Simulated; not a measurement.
```xyz
3
Lattice="3.8610 0.0000 0.0000 -1.9305 3.3437 0.0000 0.0000 0.0000 5.2970" Properties=species:S:1:pos:R:3 pbc="T T T"
Ni    0.0000    0.0000    0.0000
Te    0.0000    2.2292    1.3242
Te    1.9305    1.1146    3.9727
```

Space group P-3m1; not relaxed (largest force 0.4 eV/Å); computed pressure about −5 GPa in this cell; the program warned that a starting moment wasn't kept; spin-polarised, but the moments vanished.

Theory: DFT, LDA, PAW with the program's default frozen-core files, scalar-relativistic.

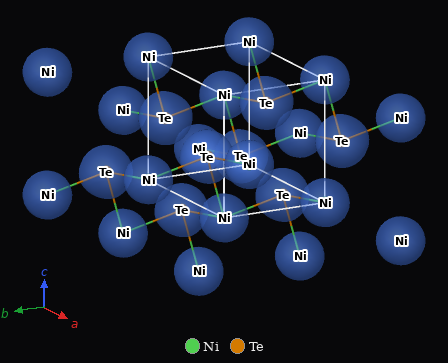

NiTe2. Isosurface of the valence pseudo-density at 0.6 e/Å³ (blue), seen at an oblique angle. Sticks mark near contacts.

In a PAW calculation such maps are meaningful between the atoms, not at the nuclei.

**How is the density connected at this value?**

At this value the density breaks into separate islands; it holds about 75 % of the electrons treated as valence (semicore included). It bridges none of the near contacts. It is pinched off along the sampled Ni–Te (2.59 Å) contacts. On the grid the lowest density along these lines, outside the cores, is 0.41 e/Å³ (Ni–Te, 2.59 Å).

Run time: the run behind this (3 atoms in its input) took 28 s on 2 threads of Arm Neoverse N1, with a peak memory of 0.46 GiB. Command: `dft run input.yaml --threads 2 --pin off --max-ram 6144MiB --backend cpu --events-out ev --progress --plain --runs-dir out`. The host was shared with other jobs. The program was a development build.
